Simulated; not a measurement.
A periodic structure is given below.

```
CELL_PARAMETERS angstrom
2.72960 0.00000 0.00000
-1.36480 2.36391 0.00000
0.00000 0.00000 4.09293
ATOMIC_POSITIONS crystal
Li 0.66667 0.33333 0.50000
Pd 0.00000 0.00000 0.00000
```

Question: Summarise the structure in words.

Answer: Its composition is LiPd. The lattice is primitive hexagonal and the space group P-6m2 (No. 187). With Z = 1, the cell contains 1 Li, 1 Pd. Around each Li lie six Li and six Pd in an anticuboctahedral arrangement (2.73 Å to Li, 2.58 Å to Pd). Pd is linked to six Li and six Pd in an anticuboctahedral arrangement (2.58 Å to Li, 2.73 Å to Pd). The bonds build a three-dimensional framework.

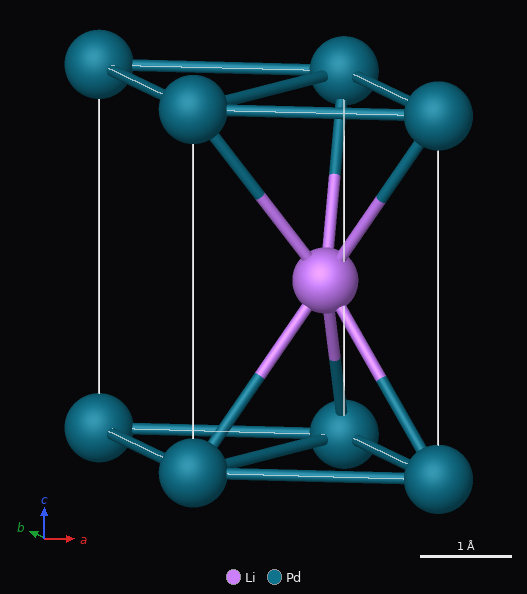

A ball-and-stick rendering, viewed slightly off an axis. The edges of the conventional unit cell are marked.

Starting structure: a structure as deposited in the Crystallography Open Database. The cell was then strained or its atoms displaced on purpose. A calculation with the program used it as input.

The run behind this (2 atoms in its input) took 41 s on one thread of Arm Neoverse V1, with a peak memory of 0.46 GiB. Launch command: `dft run input.yaml --threads 1 --pin off --max-ram 3072MiB --backend cpu --events-out ev --progress --plain --runs-dir out`. The host was shared with other jobs. The program was a development build.
